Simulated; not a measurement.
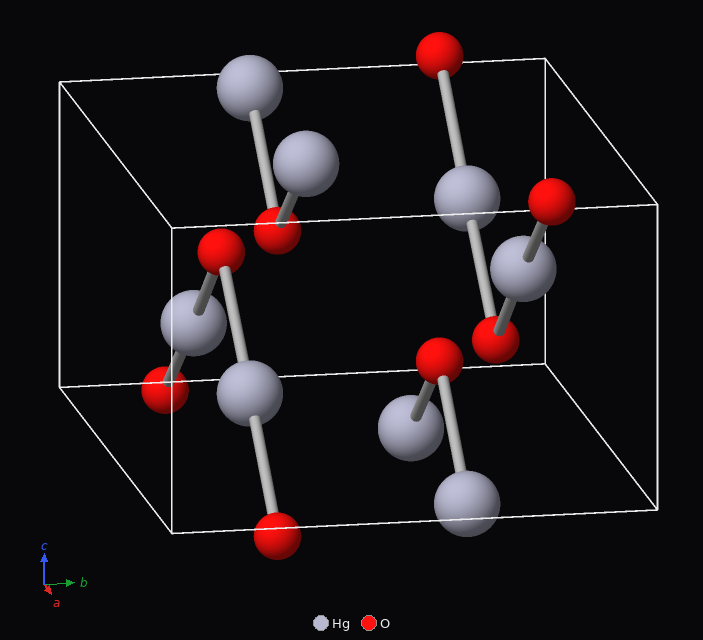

We look at a ball-and-stick model of the crystal slightly off an axis. The wireframe shows the conventional unit cell. Periodic images bonded to atoms of the box are shown as well. Cell: a = 6.62 Å, b = 5.53 Å, c = 3.53 Å, α = 90.00°, β = 90.00°, γ = 90.00°.

This is a structure as deposited in the Crystallography Open Database, scaled to 100.4 % of the listed volume, not relaxed. A calculation with the program used it as input.

**Explain the picture.**

The solid is HgO. Space group: Pnma (No. 62). Lattice: primitive orthorhombic. The cell has 8 atoms, namely 4 Hg, 4 O. Each Hg atom is coordinated by two O in a linear arrangement at about 2.0 Å. The coordination shell of O holds two Hg in a bent arrangement at about 2.0 Å. The bonds build HgO chains along [100].

The numbers come from an electronic-structure code, DFT, PAW plane waves, PBE, using wavefunction cutoff 420 eV, k-points on a 4×5×7 grid, Methfessel-Paxton smearing of 0.023 eV, no spin polarisation.

**Predict the gap.**

A semiconductor at this level, with a gap of 1.26 eV on the k-mesh.

**How are the electrons shared out in a Bader analysis?**

Hg +0.91 e; O -0.91 e.

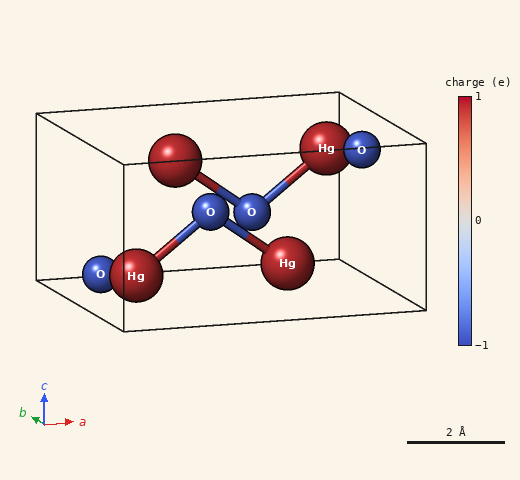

The atoms coloured by those charges. The run's cell of 8 atoms is drawn.

**Is the structure relaxed at this level of theory?**

No. The largest force is 0.26 eV/Å, on Hg and O. The pressure is 4.4 GPa, so the cell would expand.

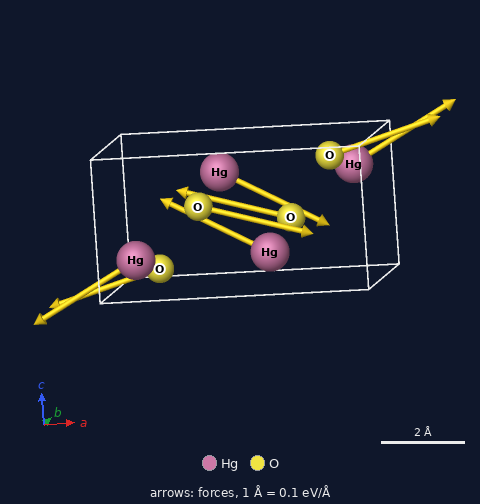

The forces as arrows. The run's cell of 8 atoms is drawn.

Run time: the run behind this (8 atoms in its input) needed 88 s (wall time) on one thread (processor not recorded). The program was a development build.
